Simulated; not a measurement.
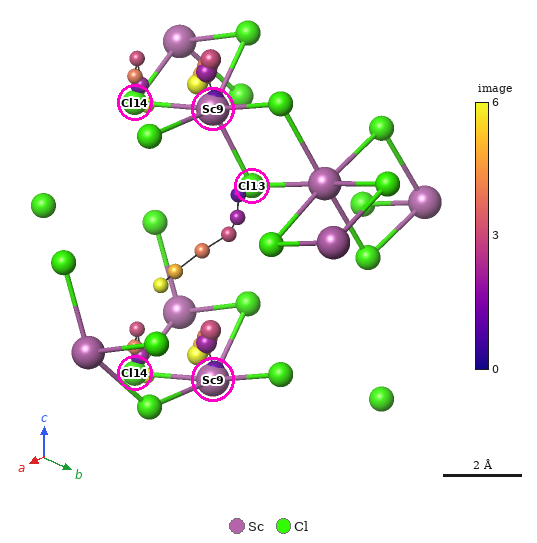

A nudged-elastic-band calculation for a defect cell of composition Sc$_{4}$Cl$_{11}$ with a Cl vacancy (15 atoms in the cell). Images are numbered from 0 (start) to 6 (end). The start is drawn whole; smaller spheres mark the moving atoms (Sc, Cl) in the later images, joined by lines and coloured by the number of the image. A ball-and-stick model of the atoms within 6.0 Å of the middle of the path, seen slightly off an axis. The atoms that move most are ringed. Bonds to atoms that aren't drawn are left out.

Method: DFT, PAW plane waves, PBE. Settings: plane-wave cutoff 420 eV; k-point mesh 3 × 2 × 2; cold smearing 0.15 eV; 5 movable images; climbing image; force threshold 0.05 eV/Å; iteration limit 40.

What moves, how far, and at what cost in energy?

A Cl atom travels furthest, 3.66 Å from end to end, along [1 −1 −3], on a path that bends up to 0.40 Å away from the straight line. At the highest image its nearest neighbour (Sc) is 2.41 Å away, against 2.39 Å at the start, and the surrounding atoms stand up to 0.68 Å off the mean of their end positions. Forward barrier 1.12 eV, backward barrier 1.17 eV, with image 2 at the top; the reaction energy is −0.06 eV. The band is converged.

Limits of the set-up: the cell has an odd number of electrons but was run without spin polarisation; the k-point mesh may be coarse for a cell with partly filled bands; the periodic images lie only 6.5 Å apart, so the values are limited by the cell's size.

Cost: 4.2 min on 4 threads of AMD EPYC 9R45 96-Core Processor (Zen 5) (shared host), peak memory 2.4 GiB.
